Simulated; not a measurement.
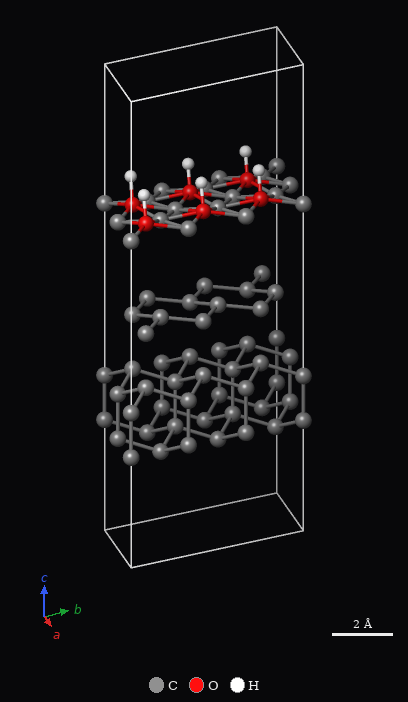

**Figure 1.** The structure as given in the input (ball-and-stick view of the 2 × 3 repeat of the cell, with the vacuum cut short, seen slightly off an axis). An atom can appear more than once, as a periodic image.

C₈HO: geometry relaxation (part 1 of 4)

- system: C₈HO (slab, 10 atoms in the cell)
- method: DFT PBEsol, scalar-relativistic, plane waves, PAW, spin-polarised

The structure derives from an entry of the Crystallography Open Database. The input holds or restrains some coordinates. Forces given for the steps count only the free coordinates. It belongs to a series of runs on one base structure; here: OH put at a hollow C-C site.

Input:
```yaml
crystal:
  lattice:
    - [2.5129226041, 0.0, 0.0]
    - [-1.2564613021, 2.1762548129, 0.0]
    - [0.0, 0.0, 26.5483263218]
  atoms:
    - { symbol: C, position: [0.3333333333, 0.6666666667, 0.3201708423] }
    - { symbol: C, position: [0.0, 0.0, 0.3394921423] }
    - { symbol: C, position: [0.0, 0.0, 0.3974560424] }
    - { symbol: C, position: [0.6666666667, 0.3333333333, 0.4167773425] }
    - { symbol: C, position: [0.6666666667, 0.3333333333, 0.4873192521] }
    - { symbol: C, position: [0.3333333333, 0.6666666667, 0.4951332015] }
    - { symbol: C, position: [0.3333333333, 0.6666666667, 0.6213726024] }
    - { symbol: C, position: [0.0, 0.0, 0.6214549101] }
    - { symbol: O, position: [0.6666666667, 0.3333333333, 0.630495028], spin: 1.0 }
    - { symbol: H, position: [0.5095632136, 0.3374028016, 0.6636421269] }
basis:
  ecutwfc: 420
kpoints:
  mp_grid: { grid: [12, 12, 1] }
hamiltonian:
  xc: pbesol
scf:
  occupations: { method: gaussian, width: 0.05 }
output:
  forces: true
  eigenvalues: true
  populations: true
  write_density: true
  write_potential: true
  elf: true
  volumetric_format: npy
magnetization:
  spin_polarized: true
relax:
  adjacent_minimum: "off"
  f_tol: 0.03
  max_steps: 70
  constraints: [{ sites: [0, 1, 2, 3] }]
efield:
  axis: 3
  dipole_correction: true
  ramp_width: 0.04
```

Hardware: 2 threads of Arm Neoverse V1, 24 GiB of memory available, shared host.

Launched with:
```bash
dft run input.yaml --threads 2 --pin off --max-ram 5120MiB --backend cpu --events-out ev --progress --plain --runs-dir out
```

Log:
```
Engine: dft, aarch64-unknown-linux-gnu
Pseudopotentials: kind: paw
Pseudopotential: C, paw, valence charge 4, recommended cutoff 420 eV (normal), C.paw
Pseudopotential: O, paw, valence charge 6, recommended cutoff 420 eV (normal), O.paw
Pseudopotential: H, paw, valence charge 1, recommended cutoff 420 eV (normal), H.paw
Functional definition: PBEsol
  exchange = pbesol_x
  correlation = pbesol_c
Crystal: 10 atoms, lattice volume = 145.186 Å³
Basis set: ecut = 420 eV, 2855 PW (Γ), exchange–correlation on 36×36×360 points (8 copies of the dense FFT grid, shifted against one another)
Bands: 30, of which v1, the nominal top of the filled ones, is band 20 counted from 1 (19 counted from 0)
Symmetry: 1 space group operations
k-points: 74 of 144 (time reversal used)
Non-local potential: C, projectors of the file, l = 0: 2, l = 1: 2, l = 2: 1
Non-local potential: O, projectors of the file, l = 0: 2, l = 1: 2, l = 2: 1
Non-local potential: H, projectors of the file, l = 0: 2, l = 1: 1
PAW form: soft (Blöchl's): semilocal exchange-correlation on the pseudo side does not see the compensation charge
PAW frozen core: C, regenerated for the run's functional, and the local potential with it (the file was generated under x = pbe(κ = 0.804, μ = 0.2195149727645171), c = pbe(β = 0.06672455060314922))
PAW frozen core: O, regenerated for the run's functional, and the local potential with it (the file was generated under x = pbe(κ = 0.804, μ = 0.2195149727645171), c = pbe(β = 0.06672455060314922))
PAW one-centre angular grid: C, 110 points (default); XC on 64 Gauss nodes
PAW one-centre angular grid: O, 110 points (default); XC on 64 Gauss nodes
PAW one-centre angular grid: H, 110 points (default); XC on 64 Gauss nodes
Starting moments: Σ|m| = 1 μB on 1 of 10 sites
Initial wavefunctions: pseudopotential atomic-orbital guess
Functional: x = pbesol(κ = 0.804, μ = 0.12345679012345678), c = pbesol(β = 0.046)
SCF iter   1: F=—  HF=-2524.445203 eV  |F-HF|=—  |Δ(HF+E_count)|=         —  Δρ=4.88e-2 (↑4.88e-2 ↓4.80e-2)  dr2=6.01e1  dr2_m=5.71e-1  M=0.184 μB ∫|m|=0.223 μB  β_m=0.30  ethr=3.10e-3  p=0.000 e·Å  D=6.34e-7 V/Å  ΔV_dip=-0.00 eV  dr2_dipole=3.04e1  V_vac-E_F(+/−)=7.67/7.67 eV  ⟨swp⟩=9.3  Hψ=28031  notcnv=0  defer=155
efield: sawtooth ramp at fractional position 0.9719 (placed from the atoms, in the widest stretch of the axis that holds none; the zero of the levels goes with the place), width 0.0400; the density the first Hamiltonian is built on has a dipole p = 0.000 e·Å; the dipole correction subtracts the counter field D = 6.34e-7 V/Å, which shifts the + side's vacuum level by -0.00 eV against the − side's; the planar-averaged density in the ramp window peaks in size at 5.2e-7 e/Å³
preconditioner: auto → LDOS  [metal: Δε(μ)=0.007 eV  Ē_g=16.221 eV  σ=0.050 eV  W_gap=0.08  n_scr=18 (ndim 8)  ℏωp=18.7 eV  f_vac=0.545  D(μ)=4.06/eV (n_scr^D=18)]
spin=Collinear: LDOS preconditioning applied to the charge; magnetization (m = ρ↑ − ρ↓) channel mixes plain (no charge-response kernel on spin).
SCF iter   2: F=—  HF=-2521.251981 eV  |F-HF|=—  |Δ(HF+E_count)|=    3.19e0  Δρ=3.31e-2 (↑3.31e-2 ↓2.95e-2)  dr2=1.64e1  dr2_m=2.99e-1  M=0.270 μB ∫|m|=0.281 μB  β_m=0.30  ethr=3.10e-3  p=0.159 e·Å  D=1.98e-1 V/Å  ΔV_dip=-5.25 eV  dr2_dipole=6.19e0  V_vac-E_F(+/−)=2.39/7.64 eV  ⟨swp⟩=3.9  Hψ=9968  notcnv=0  defer=816  κ⁻¹=1.0e0(r=1)
SCF iter   3: F=—  HF=-2521.835052 eV  |F-HF|=—  |Δ(HF+E_count)|=   5.83e-1  Δρ=2.22e-2 (↑2.22e-2 ↓2.05e-2)  dr2=5.49e1  dr2_m=1.63e-1  M=0.192 μB ∫|m|=0.236 μB  β_m=0.30  ethr=3.10e-3  p=0.258 e·Å  D=3.21e-1 V/Å  ΔV_dip=-8.52 eV  dr2_dipole=5.26e1  V_vac-E_F(+/−)=-0.79/7.73 eV  ⟨swp⟩=6.5  Hψ=11536  notcnv=0  defer=787  κ⁻¹=8.4e-3(r=2)
SCF iter   4: F=—  HF=-2520.635618 eV  |F-HF|=—  |Δ(HF+E_count)|=    1.20e0  Δρ=1.79e-2 (↑1.79e-2 ↓1.59e-2)  dr2=1.53e0  dr2_m=9.15e-2  M=0.251 μB ∫|m|=0.263 μB  β_m=0.30  ethr=3.10e-3  p=0.169 e·Å  D=2.11e-1 V/Å  ΔV_dip=-5.60 eV  dr2_dipole=4.14e-1  V_vac-E_F(+/−)=1.81/7.40 eV  ⟨swp⟩=4.3  Hψ=9603  notcnv=0  defer=723  κ⁻¹=5.1e-3(r=3)
SCF iter   5: F=—  HF=-2520.592664 eV  |F-HF|=—  |Δ(HF+E_count)|=   4.30e-2  Δρ=1.21e-2 (↑1.21e-2 ↓1.10e-2)  dr2=5.60e0  dr2_m=5.66e-2  M=0.220 μB ∫|m|=0.233 μB  β_m=0.30  ethr=3.10e-3  p=0.221 e·Å  D=2.75e-1 V/Å  ΔV_dip=-7.31 eV  dr2_dipole=4.49e0  V_vac-E_F(+/−)=-0.11/7.19 eV  ⟨swp⟩=3.0  Hψ=5718  notcnv=0  defer=747  κ⁻¹=2.9e-4(r=4)
SCF iter   6: F=—  HF=-2520.647097 eV  |F-HF|=—  |Δ(HF+E_count)|=   5.44e-2  Δρ=1.14e-2 (↑1.14e-2 ↓6.45e-3)  dr2=5.35e0  dr2_m=5.76e-2  M=0.085 μB ∫|m|=0.114 μB  β_m=0.30  ethr=3.10e-3  p=0.271 e·Å  D=3.38e-1 V/Å  ΔV_dip=-8.98 eV  dr2_dipole=5.60e-1  V_vac-E_F(+/−)=-2.30/6.61 eV  ⟨swp⟩=5.1  Hψ=7797  notcnv=0  defer=716  κ⁻¹=2.6e-4(r=5)
SCF iter   7: F=—  HF=-2520.603108 eV  |F-HF|=—  |Δ(HF+E_count)|=   4.40e-2  Δρ=7.50e-3 (↑7.50e-3 ↓4.11e-3)  dr2=4.42e0  dr2_m=2.20e-2  M=0.160 μB ∫|m|=0.185 μB  β_m=0.30  ethr=3.10e-3  p=0.269 e·Å  D=3.35e-1 V/Å  ΔV_dip=-8.91 eV  dr2_dipole=6.07e0  V_vac-E_F(+/−)=-2.21/6.65 eV  ⟨swp⟩=2.2  Hψ=5373  notcnv=0  defer=732  κ⁻¹=1.0e-5(r=6)
SCF iter   8: F=—  HF=-2520.522829 eV  |F-HF|=—  |Δ(HF+E_count)|=   8.03e-2  Δρ=5.40e-3 (↑5.40e-3 ↓2.92e-3)  dr2=2.08e0  dr2_m=1.04e-2  M=0.192 μB ∫|m|=0.219 μB  β_m=0.30  ethr=3.10e-3  p=0.250 e·Å  D=3.12e-1 V/Å  ΔV_dip=-8.28 eV  dr2_dipole=2.54e0  V_vac-E_F(+/−)=-1.58/6.66 eV  ⟨swp⟩=2.3  Hψ=4966  notcnv=0  defer=717  κ⁻¹=9.7e-6(r=7)
SCF iter   9: F=—  HF=-2520.441866 eV  |F-HF|=—  |Δ(HF+E_count)|=   8.10e-2  Δρ=4.82e-3 (↑4.82e-3 ↓2.39e-3)  dr2=3.52e-1  dr2_m=8.66e-3  M=0.129 μB ∫|m|=0.169 μB  β_m=0.30  ethr=3.10e-3  p=0.202 e·Å  D=2.51e-1 V/Å  ΔV_dip=-6.67 eV  dr2_dipole=1.70e-3  V_vac-E_F(+/−)=-0.06/6.59 eV  ⟨swp⟩=3.1  Hψ=4427  notcnv=0  defer=717  κ⁻¹=2.2e-6(r=8)
SCF iter  10: F=—  HF=-2520.387392 eV  |F-HF|=—  |Δ(HF+E_count)|=   5.45e-2  Δρ=3.41e-3 (↑1.95e-3 ↓3.41e-3)  dr2=4.70e-1  dr2_m=4.50e-3  M=0.151 μB ∫|m|=0.198 μB  β_m=0.30  ethr=9.03e-4  p=0.120 e·Å  D=1.50e-1 V/Å  ΔV_dip=-3.98 eV  dr2_dipole=3.56e-1  V_vac-E_F(+/−)=2.43/6.39 eV  ⟨swp⟩=4.0  Hψ=8170  notcnv=0  defer=792  κ⁻¹=1.8e-6(r=8)
SCF iter  11: F=—  HF=-2520.390468 eV  |F-HF|=—  |Δ(HF+E_count)|=   3.08e-3  Δρ=3.14e-3 (↑1.56e-3 ↓3.14e-3)  dr2=2.22e-1  dr2_m=4.74e-3  M=0.146 μB ∫|m|=0.213 μB  β_m=0.30  ethr=9.03e-4  p=0.121 e·Å  D=1.51e-1 V/Å  ΔV_dip=-4.01 eV  dr2_dipole=1.77e-1  V_vac-E_F(+/−)=2.31/6.30 eV  ⟨swp⟩=1.7  Hψ=4058  notcnv=0  defer=781  κ⁻¹=4.9e-6(r=8)
SCF iter  12: F=—  HF=-2520.399746 eV  |F-HF|=—  |Δ(HF+E_count)|=   9.28e-3  Δρ=2.52e-3 (↑1.97e-3 ↓2.52e-3)  dr2=3.63e-2  dr2_m=6.28e-3  M=0.154 μB ∫|m|=0.256 μB  β_m=1.20  ethr=5.70e-4  p=0.136 e·Å  D=1.70e-1 V/Å  ΔV_dip=-4.51 eV  dr2_dipole=5.24e-2  V_vac-E_F(+/−)=1.72/6.19 eV  ⟨swp⟩=2.3  Hψ=4181  notcnv=0  defer=783
Mixer restart at iter 12: flushing history
spin-set hold released at iteration 12 (site moments contracting): the magnetisation degrees of freedom join the quasi-Newton model from the next iteration; the mixer history was flushed
SCF iter  13: F=—  HF=-2520.407462 eV  |F-HF|=—  |Δ(HF+E_count)|=   7.72e-3  Δρ=4.34e-3 (↑4.34e-3 ↓3.23e-3)  dr2=2.66e-2  dr2_m=1.88e-2  M=0.203 μB ∫|m|=0.465 μB  β_m=0.65  ethr=9.30e-5  p=0.114 e·Å  D=1.42e-1 V/Å  ΔV_dip=-3.76 eV  dr2_dipole=1.65e-4  V_vac-E_F(+/−)=2.47/6.19 eV  ⟨swp⟩=3.0  Hψ=4965  notcnv=0  defer=788
density mixer auto → msr1: a metal under ldos (density of states about μ 1.41 of a free-electron gas's, 18 screened modes)
SCF iter  14: F=—  HF=-2520.424479 eV  |F-HF|=—  |Δ(HF+E_count)|=   1.70e-2  Δρ=4.91e-3 (↑4.91e-3 ↓3.95e-3)  dr2=1.67e-2  dr2_m=2.59e-2  M=0.217 μB ∫|m|=0.626 μB  β_m=0.73  ethr=6.83e-5  p=0.078 e·Å  D=9.76e-2 V/Å  ΔV_dip=-2.59 eV  dr2_dipole=3.79e-3  V_vac-E_F(+/−)=3.62/6.21 eV  ⟨swp⟩=3.4  Hψ=5679  notcnv=0  defer=785
SCF iter  15: F=—  HF=-2520.495326 eV  |F-HF|=—  |Δ(HF+E_count)|=   7.08e-2  Δρ=4.41e-3 (↑4.41e-3 ↓3.76e-3)  dr2=2.44e-2  dr2_m=2.16e-2  M=0.161 μB ∫|m|=1.023 μB  β_m=0.91  ethr=4.29e-5  p=0.058 e·Å  D=7.25e-2 V/Å  ΔV_dip=-1.93 eV  dr2_dipole=5.48e-3  V_vac-E_F(+/−)=4.20/6.12 eV  ⟨swp⟩=3.2  Hψ=8472  notcnv=0  defer=797
SCF iter  16: F=—  HF=-2520.544087 eV  |F-HF|=—  |Δ(HF+E_count)|=   4.88e-2  Δρ=4.48e-3 (↑4.48e-3 ↓3.05e-3)  dr2=1.06e-1  dr2_m=1.58e-2  M=0.035 μB ∫|m|=1.335 μB  β_m=0.84  ethr=4.29e-5  p=0.061 e·Å  D=7.57e-2 V/Å  ΔV_dip=-2.01 eV  dr2_dipole=3.74e-2  V_vac-E_F(+/−)=4.02/6.03 eV  ⟨swp⟩=3.1  Hψ=8158  notcnv=0  defer=819  recentre
SCF iter  17: F=—  HF=-2520.546974 eV  |F-HF|=—  |Δ(HF+E_count)|=   2.89e-3  Δρ=4.01e-3 (↑4.01e-3 ↓2.14e-3)  dr2=1.06e-1  dr2_m=1.07e-2  M=0.028 μB ∫|m|=1.322 μB  β_m=0.91  ethr=4.29e-5  p=0.054 e·Å  D=6.75e-2 V/Å  ΔV_dip=-1.79 eV  dr2_dipole=1.61e-4  V_vac-E_F(+/−)=4.01/5.80 eV  ⟨swp⟩=2.6  Hψ=7625  notcnv=0  defer=816
SCF iter  18: F=—  HF=-2520.531110 eV  |F-HF|=—  |Δ(HF+E_count)|=   1.59e-2  Δρ=4.49e-3 (↑3.69e-3 ↓4.49e-3)  dr2=4.99e-2  dr2_m=2.11e-2  M=0.038 μB ∫|m|=1.365 μB  β_m=0.26  ethr=4.29e-5  p=0.058 e·Å  D=7.26e-2 V/Å  ΔV_dip=-1.93 eV  dr2_dipole=2.57e-2  V_vac-E_F(+/−)=4.12/6.05 eV  ⟨swp⟩=3.0  Hψ=7786  notcnv=0  defer=791
SCF iter  19: F=—  HF=-2520.552602 eV  |F-HF|=—  |Δ(HF+E_count)|=   2.15e-2  Δρ=2.66e-3 (↑2.66e-3 ↓2.64e-3)  dr2=4.25e-2  dr2_m=8.45e-3  M=0.013 μB ∫|m|=1.502 μB  β_m=0.67  ethr=4.29e-5  p=0.050 e·Å  D=6.23e-2 V/Å  ΔV_dip=-1.65 eV  dr2_dipole=1.54e-2  V_vac-E_F(+/−)=4.19/5.84 eV  ⟨swp⟩=2.5  Hψ=8133  notcnv=0  defer=791
SCF iter  20: F=—  HF=-2520.559144 eV  |F-HF|=—  |Δ(HF+E_count)|=   6.54e-3  Δρ=3.29e-3 (↑3.29e-3 ↓1.36e-3)  dr2=9.38e-2  dr2_m=5.91e-3  M=-0.009 μB ∫|m|=1.636 μB  β_m=0.48  ethr=4.29e-5  p=0.049 e·Å  D=6.14e-2 V/Å  ΔV_dip=-1.63 eV  dr2_dipole=4.05e-2  V_vac-E_F(+/−)=4.22/5.85 eV  ⟨swp⟩=3.0  Hψ=7586  notcnv=0  defer=787
SCF iter  21: F=—  HF=-2520.554394 eV  |F-HF|=—  |Δ(HF+E_count)|=   4.75e-3  Δρ=2.09e-3 (↑1.49e-3 ↓2.09e-3)  dr2=4.33e-3  dr2_m=4.20e-3  M=0.041 μB ∫|m|=1.393 μB  β_m=0.46  ethr=4.29e-5  p=0.049 e·Å  D=6.09e-2 V/Å  ΔV_dip=-1.62 eV  dr2_dipole=8.26e-4  V_vac-E_F(+/−)=4.22/5.84 eV  ⟨swp⟩=2.9  Hψ=8528  notcnv=0  defer=784
SCF iter  22: F=—  HF=-2520.557430 eV  |F-HF|=—  |Δ(HF+E_count)|=   3.04e-3  Δρ=1.74e-3 (↑1.67e-3 ↓1.74e-3)  dr2=1.69e-2  dr2_m=3.45e-3  M=0.008 μB ∫|m|=1.587 μB  β_m=0.60  ethr=1.11e-5  p=0.050 e·Å  D=6.28e-2 V/Å  ΔV_dip=-1.67 eV  dr2_dipole=7.08e-3  V_vac-E_F(+/−)=4.01/5.67 eV  ⟨swp⟩=3.1  Hψ=10093  notcnv=0  defer=797  recentre
SCF iter  23: F=—  HF=-2520.562023 eV  |F-HF|=—  |Δ(HF+E_count)|=   4.59e-3  Δρ=5.14e-4 (↑3.80e-4 ↓5.14e-4)  dr2=4.14e-4  dr2_m=2.49e-4  M=0.039 μB ∫|m|=1.489 μB  β_m=0.69  ethr=1.11e-5  p=0.048 e·Å  D=5.93e-2 V/Å  ΔV_dip=-1.57 eV  dr2_dipole=1.30e-4  V_vac-E_F(+/−)=4.09/5.67 eV  ⟨swp⟩=2.6  Hψ=7928  notcnv=0  defer=791
SCF iter  24: F=—  HF=-2520.562262 eV  |F-HF|=—  |Δ(HF+E_count)|=   2.38e-4  Δρ=2.80e-4 (↑1.96e-4 ↓2.80e-4)  dr2=3.27e-4  dr2_m=6.81e-5  M=0.043 μB ∫|m|=1.499 μB  β_m=0.67  ethr=1.06e-6  p=0.047 e·Å  D=5.85e-2 V/Å  ΔV_dip=-1.55 eV  dr2_dipole=1.09e-4  V_vac-E_F(+/−)=4.12/5.67 eV  ⟨swp⟩=2.2  Hψ=7123  notcnv=0  defer=786
SCF iter  25: F=—  HF=-2520.562399 eV  |F-HF|=—  |Δ(HF+E_count)|=   1.37e-4  Δρ=1.11e-4 (↑1.11e-4 ↓9.85e-5)  dr2=2.74e-4  dr2_m=8.38e-6  M=0.041 μB ∫|m|=1.513 μB  β_m=0.57  ethr=8.39e-7  p=0.047 e·Å  D=5.84e-2 V/Å  ΔV_dip=-1.55 eV  dr2_dipole=1.34e-4  V_vac-E_F(+/−)=4.12/5.67 eV  ⟨swp⟩=2.1  Hψ=6239  notcnv=0  defer=788
SCF iter  26: F=—  HF=-2520.562389 eV  |F-HF|=—  |Δ(HF+E_count)|=   1.02e-5  Δρ=6.18e-5 (↑6.18e-5 ↓4.20e-5)  dr2=3.68e-5  dr2_m=3.00e-6  M=0.043 μB ∫|m|=1.515 μB  β_m=0.63  ethr=7.03e-7  p=0.047 e·Å  D=5.81e-2 V/Å  ΔV_dip=-1.54 eV  dr2_dipole=1.64e-5  V_vac-E_F(+/−)=4.12/5.66 eV  ⟨swp⟩=1.1  Hψ=3809  notcnv=0  defer=790
SCF iter  27: F=—  HF=-2520.562389 eV  |F-HF|=—  |Δ(HF+E_count)|=   7.46e-7  Δρ=2.72e-5 (↑2.72e-5 ↓2.62e-5)  dr2=4.99e-6  dr2_m=7.33e-7  M=0.045 μB ∫|m|=1.516 μB  β_m=0.72  ethr=5.77e-8  p=0.046 e·Å  D=5.79e-2 V/Å  ΔV_dip=-1.54 eV  dr2_dipole=2.27e-6  V_vac-E_F(+/−)=4.12/5.66 eV  ⟨swp⟩=29.8  Hψ=56419  notcnv=0
SCF iter  28: F=-2520.562390 eV  HF=-2520.562390 eV  |F-HF|=4.82e-7  |Δ(HF+E_count)|=   1.11e-6  Δρ=8.79e-6 (↑6.91e-6 ↓8.79e-6)  dr2=5.04e-7  dr2_m=5.49e-8  M=0.046 μB ∫|m|=1.516 μB  ethr=1.28e-8  p=0.046 e·Å  D=5.78e-2 V/Å  ΔV_dip=-1.53 eV  dr2_dipole=2.29e-7  V_vac-E_F(+/−)=4.12/5.66 eV  ⟨swp⟩=17.7  Hψ=41190  notcnv=0
SCF 1 converged in 28 iterations: F = -2520.562390 eV  dr2 = 5.04e-7
  greatest PAW one-centre occupation: 0.930 electrons in one spin orbital (limit 2), on the O atom at site 8 (counted from 0), in its partial waves of l = 0
relax step   1: F+E_penalty+E_count = -2520.56238995 eV  Δ(F+E_penalty+E_count) = +0.000e0 eV  max|allowed force component| = 1.051e1 eV/Å  Δτ_max = 0.0000 Å  (28 SCF iters, dr2 threshold 2.25e-5 eV, accepted)
Initial density: handed on by an earlier stage of this run
Starting moments: Σ|m| = 1 μB on 1 of 10 sites; this step starts from the density that it was given
Initial wavefunctions: those handed on with the density
iter 1 solved again at ethr=2.45e-3 eV; its pass at ethr=3.10e-3 eV (dr2=9.55e-1 eV) is discarded
```

The PBEsol relaxation behind this (10 atoms in its input) needed 28 min on 2 threads of Arm Neoverse V1. The machine was shared, so the time is rough. The program was a development build.
